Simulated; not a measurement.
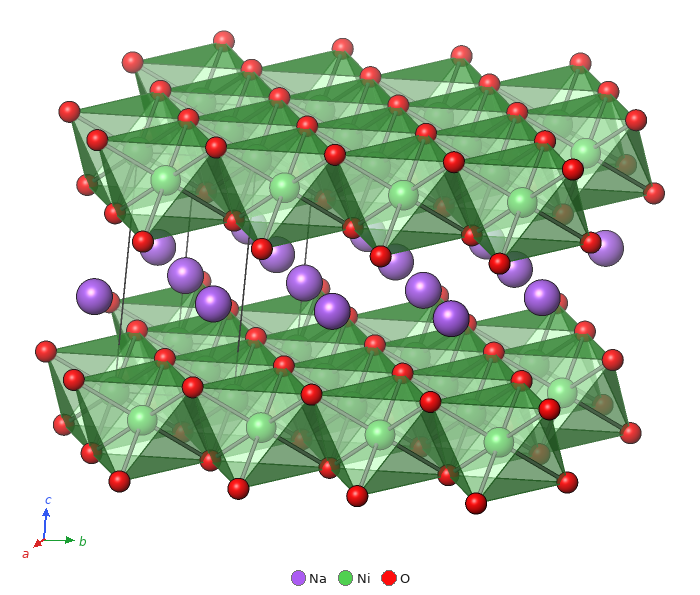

Polyhedra are drawn about Ni (bonds: Ni–O below 2.4 Å); other atoms are plain spheres.

NaNiO₂ (space group C2/m, No. 12): coordinates from a relaxation with DFT r2SCAN, scalar-relativistic, plane waves, PAW.

What figure surrounds each Ni atom, and what does it share with the other drawn polyhedra?

Ni: NiO6 octahedron, sharing edges with six neighbours.

What is the connectivity of the polyhedra: isolated, groups, chains, layers or framework?

They form layers of edge-sharing octahedra parallel to (001). Their corner atoms also have Na as close neighbours (those links are not drawn).

How far apart are the centres of linked polyhedra?

Centre to centre across a shared edge: 2.82 to 3.02 Å.

Time and hardware: a run of the r2SCAN cell relaxation behind this (4 atoms in its input) took 10 min (wall time) on one thread of Arm Neoverse V2. The host was shared, and the program was a development build.
